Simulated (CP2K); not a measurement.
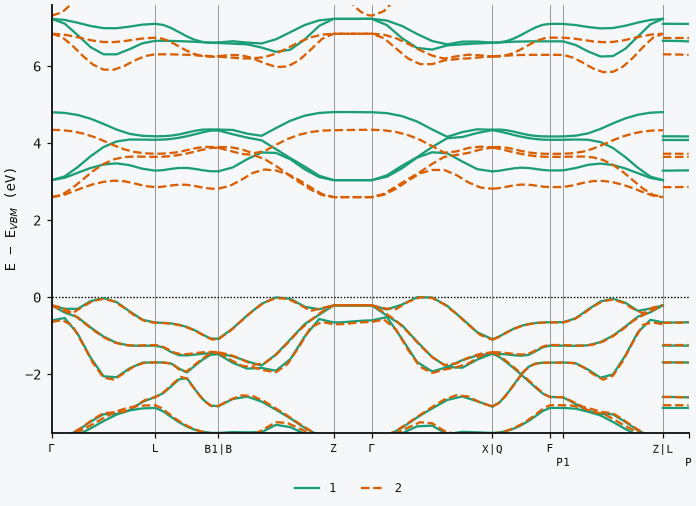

Band structures of TiO₂, space group R-3m (No. 166), 3 atoms in the primitive cell (a = 2.995 Å, c = 20.945 Å (hexagonal axes)), by two methods on the same cell. Each is counted from its own valence-band top.

Question: Which curve is which? The methods: r2SCAN, LDA.

Answer: 1 is r2SCAN; 2 is LDA. r2SCAN gives a gap of 3.04 eV along the path and LDA gives a gap of 2.60 eV along the path.

Settings. r2SCAN: POTENTIAL_UZH Ti GTH-SCAN-q12, O GTH-SCAN-q6; TZVP-MOLOPT-SCAN-GTH basis, no spin polarisation, no spin-orbit coupling, 10×10×10 k mesh, Fermi-Dirac smearing of 0.05 eV (CP2K). LDA: GTH_POTENTIALS Ti GTH-PADE-q12, O GTH-PADE-q6; TZVP-MOLOPT-PBE-GTH basis, no spin polarisation, no spin-orbit coupling, 10×10×10 k mesh, Fermi-Dirac smearing of 0.01 eV (CP2K 2026.2).

In reduced coordinates of the cell that was run, L is (0.5, 0, 0), B1 is (0.5, 0.177, −0.177), B is (0.823, 0.5, 0.177), Z is (0.5, 0.5, 0.5), X is (0.338, 0, −0.338), Q is (0.662, 0.338, 0), F is (0.5, 0.5, 0), P1 is (0.662, 0.662, 0.177) and P is (0.823, 0.338, 0.338). Bands are joined in order of energy. The cell is at −7 GPa in LDA and −3 GPa in r2SCAN. The basis of atomic orbitals isn't converged, which shifts gaps and empty levels. LDA, GGA and most meta-GGA functionals understate gaps. The usual form of TiO2 is rutile or anatase.

Wall-clock times with 3 atoms in the input: LDA band structure, 2.3 min; r2SCAN band structure, 5.9 min. They ran on one thread of Arm Neoverse V2. Launch command: `OMP_NUM_THREADS=1 cp2k.psmp -i tio2_bands.inp -o tio2_bands.out`. This isn't a like-for-like benchmark. The hosts were shared, so the times are rough.
